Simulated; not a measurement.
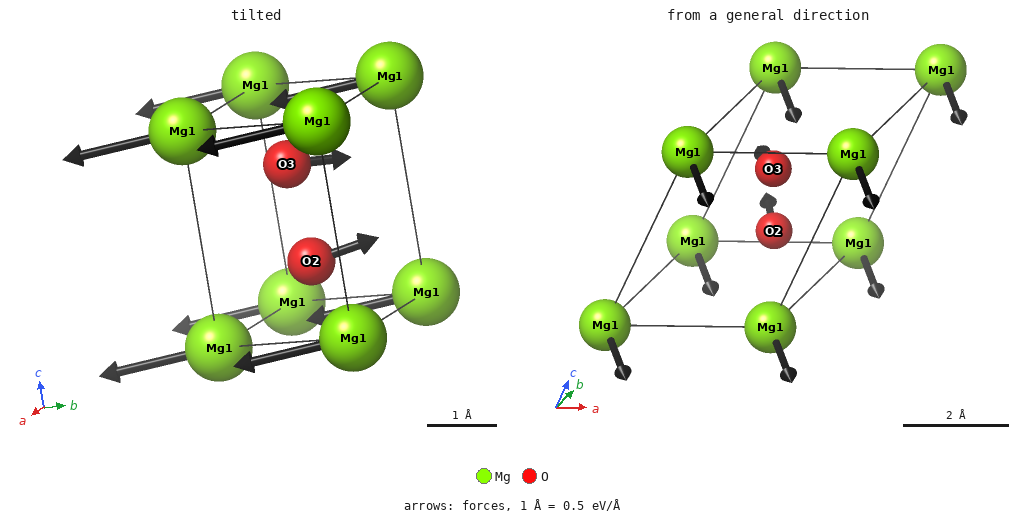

Spheres-only representation of a periodic structure, projected slightly off an axis and from a general direction. The frame is the cell (the run's own, in a reduced setting); atoms at its boundary are shown with their periodic copies. The arrows are the computed forces on the atoms.

System: MgO2. Electronic-structure method: DFT r2SCAN, scalar-relativistic, plane waves, PAW. Parameters: plane waves up to 500 eV, k-points about 0.20 Å⁻¹ apart, Gaussian smearing of 0.05 eV, no spin polarisation.

> Judging by the arrows, is the geometry relaxed?

No. The atoms still feel forces of up to about 0.68 eV/Å, far above a usual threshold of 0.01 to 0.03 eV/Å.

> Which atom carries the strongest force?

Mg1, about 0.68 eV/Å.

> State the average force for each kind of atom.

Mean magnitudes: about Mg 0.68 eV/Å, O 0.34 eV/Å.

The cell started as a structure listed in the Materials Project. The cell was then strained or its atoms displaced on purpose. A calculation with the program used it as input.

Timing: the r2SCAN single point behind this (3 atoms in its input) took 23 s on one thread of AMD EPYC 9R45 (Zen 5), with a peak memory of 0.92 GiB. The command was `dft run input.yaml --threads 1 --pin off --max-ram 2560MiB --backend cpu --events-out ev --progress --plain --runs-dir out`. The host was shared with other jobs. The program was a development build.
